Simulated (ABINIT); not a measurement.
Geometry relaxation, with input and output: ZnSe (part 2 of 2)

Continued. System: ZnSe (2 atoms in the cell). Method: Kohn-Sham DFT of a periodic cell, PBEsol, PseudoDojo NC SR PBEsol v0.4.1 standard, no spin polarisation (ABINIT 10.8.3); cutoff 1061.24 eV, 6×6×6 k-mesh, fermi-dirac of 0.05 eV. The structure derives from an entry of the Crystallography Open Database.

Geometry of the input (Å; fractional positions):
```
0.0000  2.8338  2.8338
2.8338  0.0000  2.8338
2.8338  2.8338  0.0000
Se 0.7500  0.7500  0.7500
Zn 0.0000  0.0000  0.0000
```

### Log, continued
```
 Cartesian coordinates (xcart) [bohr]
  8.02340218384496E+00  8.02340218384496E+00  8.02340218384496E+00
 -7.80402826696347E-45 -7.80402826696347E-45 -7.53358290390347E-29
 Reduced coordinates (xred)
  7.50000000000000E-01  7.50000000000000E-01  7.50000000000000E-01
 -7.04213380865313E-30 -7.04213380865313E-30  7.04213380865313E-30
 Cartesian forces (fcart) [Ha/bohr]; max,rms= 1.51020E-28 9.63935E-29 (free atoms)
 -5.03398401598763E-29 -5.03398401598763E-29  1.51019520479629E-28
  5.03398401598763E-29  5.03398401598763E-29 -1.51019520479629E-28
 Gradient of E wrt nuclear positions in reduced coordinates (gred)
 -5.38529044630877E-28 -5.38529044630877E-28  5.38529044630877E-28
  5.38529044630877E-28  5.38529044630877E-28 -5.38529044630877E-28
 Scale of Primitive Cell (acell) [bohr]
  7.56453612317830E+00  7.56453612317830E+00  7.56453612317830E+00
 Real space primitive translations (rprimd) [bohr]
  0.00000000000000E+00  5.34893478922998E+00  5.34893478922998E+00
  5.34893478922998E+00  0.00000000000000E+00  5.34893478922998E+00
  5.34893478922998E+00  5.34893478922998E+00  0.00000000000000E+00
 Unitary Cell Volume (ucvol) [Bohr^3]=  3.06077852449027E+02
 Angles (23,13,12)= [degrees]
  6.00000000000000E+01  6.00000000000000E+01  6.00000000000000E+01
 Lengths [Bohr]
  7.56453612317830E+00  7.56453612317830E+00  7.56453612317830E+00
 Stress tensor in cartesian coordinates (strten) [Ha/bohr^3]
  3.13999682552343E-05  0.00000000000000E+00  0.00000000000000E+00
  0.00000000000000E+00  3.13999682552343E-05  0.00000000000000E+00
  0.00000000000000E+00  0.00000000000000E+00  3.13999682552309E-05
 Total energy (etotal) [Ha]= -3.30074931670582E+02

 Difference of energy with previous step (new-old):
           Absolute (Ha)=-3.69473E-05
           Relative     =-1.11936E-07

--- Iteration: ( 3/50) Internal Cycle: (1/1)
--------------------------------------------------------------------------------

---SELF-CONSISTENT-FIELD CONVERGENCE--------------------------------------------

--- !BeginCycle
iteration_state: {dtset: 1, itime: 3, icycle: 1, }
solver: {iscf: 7, nstep: 80, nline: 4, wfoptalg: 0, }
tolerances: {tolvrs: 1.00E-12, }
...

     iter   Etot(hartree)      deltaE(h)  residm     vres2
 ETOT  1  -330.04484564631    -3.300E+02 5.950E-04 3.021E+02
 ETOT  2  -330.05697397008    -1.213E-02 8.117E-05 7.833E+01
 ETOT  3  -330.07299528478    -1.602E-02 1.009E-03 1.609E+01
 ETOT  4  -330.07497856701    -1.983E-03 5.116E-05 4.818E-01
 ETOT  5  -330.07499850995    -1.994E-05 2.050E-05 3.858E-02
 ETOT  6  -330.07500539121    -6.881E-06 1.287E-06 1.971E-04
 ETOT  7  -330.07500543348    -4.227E-08 1.002E-06 1.778E-05
 ETOT  8  -330.07500543518    -1.697E-09 7.433E-08 6.398E-07
 ETOT  9  -330.07500543521    -3.320E-11 8.565E-08 3.374E-08
 ETOT 10  -330.07500543521     2.842E-12 6.235E-09 3.135E-10
 ETOT 11  -330.07500543521    -3.070E-12 7.192E-09 5.862E-12
 ETOT 12  -330.07500543521    -1.478E-12 5.250E-10 2.789E-13

 At SCF step   12       vres2   =  2.79E-13 < tolvrs=  1.00E-12 =>converged.

 Cartesian components of stress tensor (hartree/bohr^3)
  sigma(1 1)= -1.23971079E-06  sigma(3 2)=  0.00000000E+00
  sigma(2 2)= -1.23971079E-06  sigma(3 1)=  0.00000000E+00
  sigma(3 3)= -1.23971079E-06  sigma(2 1)=  0.00000000E+00

--- !ResultsGS
iteration_state: {dtset: 1, itime: 3, icycle: 1, }
comment   : Summary of ground state results
lattice_vectors:
- [  0.0000000,   5.3218175,   5.3218175, ]
- [  5.3218175,   0.0000000,   5.3218175, ]
- [  5.3218175,   5.3218175,   0.0000000, ]
lattice_lengths: [   7.52619,    7.52619,    7.52619, ]
lattice_angles: [ 60.000,  60.000,  60.000, ] # degrees, (23, 13, 12)
lattice_volume:   3.0144628E+02
convergence: {deltae: -1.478E-12, res2:  2.789E-13, residm:  5.250E-10, diffor: null, }
etotal    :  -3.30075005E+02
entropy   :   0.00000000E+00
fermie    :   1.52944913E-01
cartesian_stress_tensor: # hartree/bohr^3
- [ -1.23971079E-06,   0.00000000E+00,   0.00000000E+00, ]
- [  0.00000000E+00,  -1.23971079E-06,   0.00000000E+00, ]
- [  0.00000000E+00,   0.00000000E+00,  -1.23971079E-06, ]
pressure_GPa:   3.6474E-02
xred      :
- [  7.5000E-01,   7.5000E-01,   7.5000E-01, Se]
- [ -9.4515E-28,  -9.4515E-28,   9.4515E-28, Zn]
cartesian_forces: # hartree/bohr
- [  5.05963466E-29,   5.05963466E-29,  -1.51789040E-28, ]
- [ -5.05963466E-29,  -5.05963466E-29,   1.51789040E-28, ]
force_length_stats: {min:   1.67809097E-28, max:   1.67809097E-28, mean:   1.67809097E-28, }
...

 Integrated electronic density in atomic spheres:
 ------------------------------------------------
 Atom  Sphere_radius  Integrated_density
    1        2.00000         13.25727228
    2        2.00000         18.11548291

---OUTPUT-----------------------------------------------------------------------

 Cartesian coordinates (xcart) [bohr]
  7.98272624375451E+00  7.98272624375451E+00  7.98272624375451E+00
 -9.11805055329396E-44 -1.52611013300155E-42 -1.00598256126774E-26
 Reduced coordinates (xred)
  7.50000000000000E-01  7.50000000000000E-01  7.50000000000000E-01
 -9.45149436310803E-28 -9.45149436310803E-28  9.45149436310803E-28
 Cartesian forces (fcart) [Ha/bohr]; max,rms= 1.51789E-28 9.68846E-29 (free atoms)
  5.05963465538051E-29  5.05963465538051E-29 -1.51789039661415E-28
 -5.05963465538051E-29 -5.05963465538051E-29  1.51789039661415E-28
 Gradient of E wrt nuclear positions in reduced coordinates (gred)
  5.38529044630877E-28  5.38529044630877E-28 -5.38529044630877E-28
 -5.38529044630877E-28 -5.38529044630877E-28  5.38529044630877E-28
 Scale of Primitive Cell (acell) [bohr]
  7.52618647908618E+00  7.52618647908617E+00  7.52618647908617E+00
 Real space primitive translations (rprimd) [bohr]
  0.00000000000000E+00  5.32181749583634E+00  5.32181749583634E+00
  5.32181749583634E+00  0.00000000000000E+00  5.32181749583634E+00
  5.32181749583634E+00  5.32181749583634E+00  0.00000000000000E+00
 Unitary Cell Volume (ucvol) [Bohr^3]=  3.01446278418010E+02
 Angles (23,13,12)= [degrees]
  6.00000000000000E+01  6.00000000000000E+01  6.00000000000000E+01
 Lengths [Bohr]
  7.52618647908618E+00  7.52618647908617E+00  7.52618647908617E+00
 Stress tensor in cartesian coordinates (strten) [Ha/bohr^3]
 -1.23971078659635E-06  0.00000000000000E+00  0.00000000000000E+00
  0.00000000000000E+00 -1.23971078660329E-06  0.00000000000000E+00
  0.00000000000000E+00  0.00000000000000E+00 -1.23971078659288E-06
 Total energy (etotal) [Ha]= -3.30075005435210E+02

 Difference of energy with previous step (new-old):
           Absolute (Ha)=-7.37646E-05
           Relative     =-2.23478E-07

--- Iteration: ( 4/50) Internal Cycle: (1/1)
--------------------------------------------------------------------------------

---SELF-CONSISTENT-FIELD CONVERGENCE--------------------------------------------

--- !BeginCycle
iteration_state: {dtset: 1, itime: 4, icycle: 1, }
solver: {iscf: 7, nstep: 80, nline: 4, wfoptalg: 0, }
tolerances: {tolvrs: 1.00E-12, }
...

     iter   Etot(hartree)      deltaE(h)  residm     vres2
 ETOT  1  -330.07495444344    -3.301E+02 9.834E-08 4.801E-01
 ETOT  2  -330.07497401842    -1.957E-05 1.489E-07 1.438E-01
 ETOT  3  -330.07500328172    -2.926E-05 1.334E-06 1.806E-02
 ETOT  4  -330.07500550828    -2.227E-06 6.853E-08 6.041E-04
 ETOT  5  -330.07500553562    -2.734E-08 2.246E-08 2.918E-05
 ETOT  6  -330.07500554086    -5.239E-09 1.537E-09 1.624E-07
 ETOT  7  -330.07500554087    -1.114E-11 1.144E-09 1.109E-08
 ETOT  8  -330.07500554087    -5.684E-13 9.842E-11 4.521E-10
 ETOT  9  -330.07500554087    -3.638E-12 1.042E-10 3.478E-11
 ETOT 10  -330.07500554087     6.082E-12 8.621E-12 3.929E-13

 At SCF step   10       vres2   =  3.93E-13 < tolvrs=  1.00E-12 =>converged.

 Cartesian components of stress tensor (hartree/bohr^3)
  sigma(1 1)=  6.78950944E-08  sigma(3 2)=  0.00000000E+00
  sigma(2 2)=  6.78950944E-08  sigma(3 1)=  0.00000000E+00
  sigma(3 3)=  6.78950944E-08  sigma(2 1)=  0.00000000E+00

--- !ResultsGS
iteration_state: {dtset: 1, itime: 4, icycle: 1, }
comment   : Summary of ground state results
lattice_vectors:
- [  0.0000000,   5.3228325,   5.3228325, ]
- [  5.3228325,   0.0000000,   5.3228325, ]
- [  5.3228325,   5.3228325,   0.0000000, ]
lattice_lengths: [   7.52762,    7.52762,    7.52762, ]
lattice_angles: [ 60.000,  60.000,  60.000, ] # degrees, (23, 13, 12)
lattice_volume:   3.0161878E+02
convergence: {deltae:  6.082E-12, res2:  3.929E-13, residm:  8.621E-12, diffor: null, }
etotal    :  -3.30075006E+02
entropy   :   0.00000000E+00
fermie    :   1.52680846E-01
cartesian_stress_tensor: # hartree/bohr^3
- [  6.78950944E-08,   0.00000000E+00,   0.00000000E+00, ]
- [  0.00000000E+00,   6.78950944E-08,   0.00000000E+00, ]
- [  0.00000000E+00,   0.00000000E+00,   6.78950944E-08, ]
pressure_GPa:  -1.9975E-03
xred      :
- [  7.5000E-01,   7.5000E-01,   7.5000E-01, Se]
- [ -6.5736E-28,  -6.5736E-28,   6.5736E-28, Zn]
cartesian_forces: # hartree/bohr
- [  1.26466747E-29,   1.26466747E-29,  -3.79400241E-29, ]
- [ -1.26466747E-29,  -1.26466747E-29,   3.79400241E-29, ]
force_length_stats: {min:   4.19442748E-29, max:   4.19442748E-29, mean:   4.19442748E-29, }
...

 Integrated electronic density in atomic spheres:
 ------------------------------------------------
 Atom  Sphere_radius  Integrated_density
    1        2.00000         13.25837295
    2        2.00000         18.11600400

---OUTPUT-----------------------------------------------------------------------

 Cartesian coordinates (xcart) [bohr]
  7.98424868239647E+00  7.98424868239647E+00  7.98424868239647E+00
 -2.02872956606236E-44  1.41464233180799E-42 -6.99802433731155E-27
 Reduced coordinates (xred)
  7.50000000000000E-01  7.50000000000000E-01  7.50000000000000E-01
 -6.57359065550589E-28 -6.57359065550589E-28  6.57359065550589E-28
 Cartesian forces (fcart) [Ha/bohr]; max,rms= 3.79400E-29 2.42165E-29 (free atoms)
  1.26466747072791E-29  1.26466747072790E-29 -3.79400241218372E-29
 -1.26466747072791E-29 -1.26466747072790E-29  3.79400241218372E-29
 Gradient of E wrt nuclear positions in reduced coordinates (gred)
  1.34632261157719E-28  1.34632261157719E-28 -1.34632261157719E-28
 -1.34632261157719E-28 -1.34632261157719E-28  1.34632261157719E-28
 Scale of Primitive Cell (acell) [bohr]
  7.52762184800306E+00  7.52762184800307E+00  7.52762184800307E+00
 Real space primitive translations (rprimd) [bohr]
  0.00000000000000E+00  5.32283245493098E+00  5.32283245493098E+00
  5.32283245493098E+00  0.00000000000000E+00  5.32283245493098E+00
  5.32283245493098E+00  5.32283245493098E+00  0.00000000000000E+00
 Unitary Cell Volume (ucvol) [Bohr^3]=  3.01618783767885E+02
 Angles (23,13,12)= [degrees]
  6.00000000000000E+01  6.00000000000000E+01  6.00000000000000E+01
 Lengths [Bohr]
  7.52762184800306E+00  7.52762184800307E+00  7.52762184800307E+00
 Stress tensor in cartesian coordinates (strten) [Ha/bohr^3]
  6.78950944077439E-08  0.00000000000000E+00  0.00000000000000E+00
  0.00000000000000E+00  6.78950944181522E-08  0.00000000000000E+00
  0.00000000000000E+00  0.00000000000000E+00  6.78950944216217E-08
 Total energy (etotal) [Ha]= -3.30075005540867E+02

 Difference of energy with previous step (new-old):
           Absolute (Ha)=-1.05657E-07
           Relative     =-3.20100E-10

 At Broyd/MD step   4, gradients are converged :
  max grad (force/stress) = 6.7895E-06 < tolmxf= 2.0000E-05 ha/bohr (free atoms)

================================================================================

 ----iterations are completed or convergence reached----

 Mean square residual over all n,k,spin=   39.530E-15; max=  86.206E-13
 reduced coordinates (array xred) for    2 atoms
       0.750000000000      0.750000000000      0.750000000000
      -0.000000000000     -0.000000000000      0.000000000000
 rms dE/dt=  1.9040E-28; max dE/dt=  2.6926E-28; dE/dt below (all hartree)
    1       0.000000000000      0.000000000000     -0.000000000000
    2       0.000000000000      0.000000000000      0.000000000000

 cartesian coordinates (angstrom) at end:
    1      4.22508244604017     4.22508244604017     4.22508244604017
    2     -0.00000000000000     0.00000000000000    -0.00000000000000

 cartesian forces (hartree/bohr) at end:
    1      0.00000000000000     0.00000000000000    -0.00000000000000
    2     -0.00000000000000    -0.00000000000000     0.00000000000000
 frms,max,avg= 2.4216538E-29 3.7940024E-29   0.000E+00  0.000E+00  0.000E+00 h/b

 cartesian forces (eV/Angstrom) at end:
    1      0.00000000000000     0.00000000000000    -0.00000000000000
    2     -0.00000000000000    -0.00000000000000     0.00000000000000
 frms,max,avg= 1.2452645E-27 1.9509545E-27   0.000E+00  0.000E+00  0.000E+00 e/A
 length scales=  7.527621848003  7.527621848003  7.527621848003 bohr
              =  3.983445931556  3.983445931556  3.983445931556 angstroms
 Fermi (or HOMO) energy (hartree) =   0.15268   Average Vxc (hartree)=  -0.37453
 Eigenvalues (hartree) for nkpt=  16  k points:
 kpt#   1, nband= 22, wtk=  0.00463, kpt=  0.0000  0.0000  0.0000 (reduced coord)
  -4.46358   -2.78479   -2.78479   -2.78479   -1.59789   -1.59789   -1.59789   -1.59769
  -1.59769   -0.36374   -0.11433   -0.11433   -0.11433   -0.10009   -0.10009    0.12888
   0.12888    0.12888    0.17442    0.33993    0.33993    0.33993
      occupation numbers for kpt#   1
   2.00000    2.00000    2.00000    2.00000    2.00000    2.00000    2.00000    2.00000
   2.00000    2.00000    2.00000    2.00000    2.00000    2.00000    2.00000    2.00000
   2.00000    2.00000    0.00001    0.00000    0.00000    0.00000
 prteigrs : prtvol=0 or 1, do not print more k-points.

--- !EnergyTerms
iteration_state     : {dtset: 1, itime: 4, icycle: 1, }
comment             : Components of total free energy in Hartree
kinetic             :  1.70676390931523E+02
hartree             :  1.24126431892957E+02
xc                  : -4.62350148434886E+01
Ewald energy        : -1.65368183727767E+02
psp_core            :  6.65434000760307E+00
local_psp           : -3.19410302155662E+02
non_local_psp       : -1.00518667642691E+02
internal            : -3.30075005537524E+02
'-kT*entropy'       : -3.34285034600835E-09
total_energy        : -3.30075005540867E+02
total_energy_eV     : -8.98179846591685E+03
band_energy         : -4.31217033950944E+01
...

 Cartesian components of stress tensor (hartree/bohr^3)
  sigma(1 1)=  6.78950944E-08  sigma(3 2)=  0.00000000E+00
  sigma(2 2)=  6.78950944E-08  sigma(3 1)=  0.00000000E+00
  sigma(3 3)=  6.78950944E-08  sigma(2 1)=  0.00000000E+00

-Cartesian components of stress tensor (GPa)         [Pressure= -1.9975E-03 GPa]
- sigma(1 1)=  1.99754264E-03  sigma(3 2)=  0.00000000E+00
- sigma(2 2)=  1.99754264E-03  sigma(3 1)=  0.00000000E+00
- sigma(3 3)=  1.99754264E-03  sigma(2 1)=  0.00000000E+00

== END DATASET(S) ==============================================================
================================================================================

 -outvars: echo values of variables after computation  --------
            acell      7.5276218480E+00  7.5276218480E+00  7.5276218480E+00 Bohr
           etotal     -3.3007500554E+02
            fcart      1.2646674707E-29  1.2646674707E-29 -3.7940024122E-29
                      -1.2646674707E-29 -1.2646674707E-29  3.7940024122E-29
            rprim      0.0000000000E+00  7.0710678119E-01  7.0710678119E-01
                       7.0710678119E-01  0.0000000000E+00  7.0710678119E-01
                       7.0710678119E-01  7.0710678119E-01  0.0000000000E+00
           strten      6.7895094408E-08  6.7895094418E-08  6.7895094422E-08
                       0.0000000000E+00  0.0000000000E+00  0.0000000000E+00
           xangst      4.2250824460E+00  4.2250824460E+00  4.2250824460E+00
                      -1.0735574527E-44  7.4859648306E-43 -3.7031949981E-27
             xred      7.5000000000E-01  7.5000000000E-01  7.5000000000E-01
                      -6.5735906555E-28 -6.5735906555E-28  6.5735906555E-28
 Calculation completed.
```

### Trajectory as extended XYZ (Å, eV, eV/Å), 4 frames, from step=0 to step=3
```
2
Lattice="0.0000 2.8338 2.8338 2.8338 0.0000 2.8338 2.8338 2.8338 0.0000" Properties=species:S:1:pos:R:3:forces:R:3 step=0 energy=-8981.79545
Se    4.2507    4.2507    4.2507    0.0000   0.0000   0.0000
Zn    0.0000    0.0000    0.0000    0.0000   0.0000   0.0000
2
Lattice="0.0000 2.8305 2.8305 2.8305 0.0000 2.8305 2.8305 2.8305 0.0000" Properties=species:S:1:pos:R:3:forces:R:3 step=1 energy=-8981.79646
Se    4.2458    4.2458    4.2458    0.0000   0.0000   0.0000
Zn    0.0000    0.0000    0.0000    0.0000   0.0000   0.0000
2
Lattice="0.0000 2.8162 2.8162 2.8162 0.0000 2.8162 2.8162 2.8162 0.0000" Properties=species:S:1:pos:R:3:forces:R:3 step=2 energy=-8981.79846
Se    4.2243    4.2243    4.2243    0.0000   0.0000   0.0000
Zn    0.0000    0.0000    0.0000    0.0000   0.0000   0.0000
2
Lattice="0.0000 2.8167 2.8167 2.8167 0.0000 2.8167 2.8167 2.8167 0.0000" Properties=species:S:1:pos:R:3:forces:R:3 step=3 energy=-8981.79847
Se    4.2251    4.2251    4.2251    0.0000   0.0000   0.0000
Zn    0.0000    0.0000    0.0000    0.0000   0.0000   0.0000
```

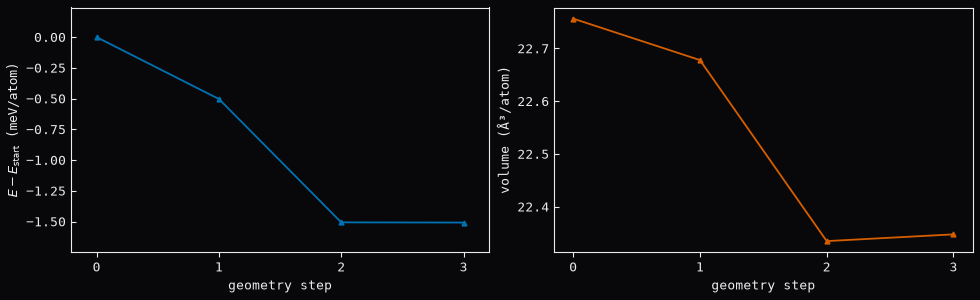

Figure 1. Progress of the relaxation, step by step (steps are counted from 0).

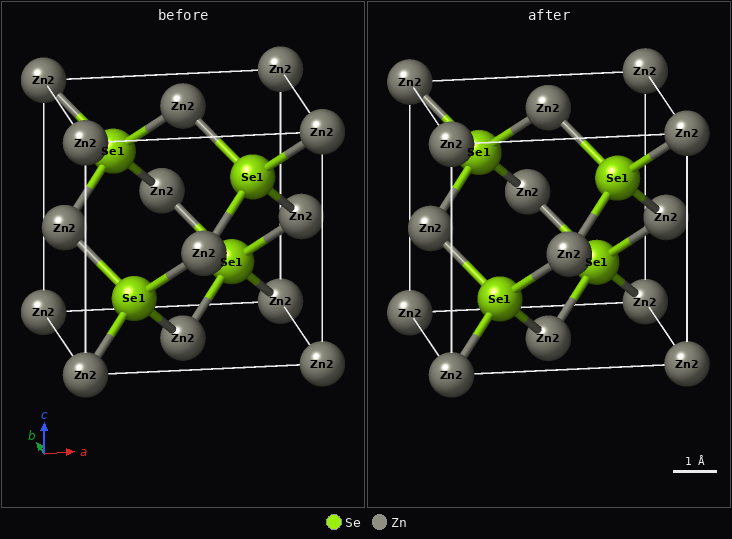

Figure 2. Before (left) and after (right) the relaxation, at one scale (ball-and-stick view of the cell 4 times as large as that of the calculation, set on its symmetry axes, seen slightly off an axis). After 3 geometry steps the energy has fallen by 1.5 meV per atom. All forces vanish by symmetry, so only the cell relaxes. No atom moves by more than 0.005 Å relative to the cell. Cell: a = b = c 5.668 → 5.633 Å (−0.6 %). Volume −1.8 %. Among the contacts that change: Se1–Zn2 2.454 → 2.439 Å. The space group stays F-43m (No. 216). (Atoms are counted from 1 in the order of the input.)

### Summary

- outcome: converged
- space group (tolerance 0.01 Å): F-43m (216)
- electrons treated: 36
- free energy: −8981.7985 eV
- Fermi energy: 4.155 eV
- gap on the k-point mesh: 1.24 eV
- pressure: 0.00 GPa
- final volume: 44.70 Å³
- largest force (length of the vector) at the end: under 0.001 eV/Å
- final cell: a = 3.983 Å, b = 3.983 Å, c = 3.983 Å, α = 60.00°, β = 60.00°, γ = 60.00°
- hardware: 1 thread of Arm Neoverse V2, 24 GiB of memory available, shared host
